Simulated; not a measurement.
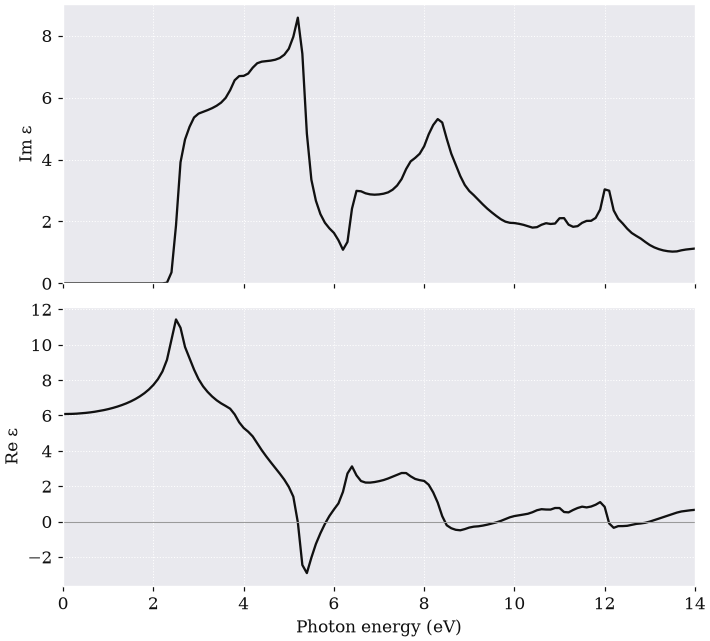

What does the plot show?

Imaginary and real parts of the dielectric function from interband transitions, 12×12×12 mesh, 0.1 eV broadening. System: NaNbO₃, space group Pm-3m (No. 221), 5 atoms in the cell. Computed with an electronic-structure code: DFT PBE, scalar-relativistic, plane waves, PAW, no spin polarisation, 8×8×8 k mesh, 420 eV cutoff, Gaussian smearing of 0.01 eV.

The smallest direct gap is 2.42 eV; Im ε reaches a twentieth of its peak at about 2.5 eV. The most prominent peaks of Im ε lie at 5.2 eV (8.6), 8.3 eV (5.3) and 12.0 eV (3). All three diagonal components agree, so the response is isotropic. It absorbs visible light at this level: direct transitions start within the visible range (semilocal gaps are too small, so the true onset lies higher).

Independent particles: no excitons or local fields. Re ε holds only the bands summed; completed, the static electronic values are 6.22.

Timing: the PBE single point behind this (5 atoms in its input) took 2.6 min of wall time on one thread of Arm Neoverse N1. The host was shared with other jobs. The program was a development build.
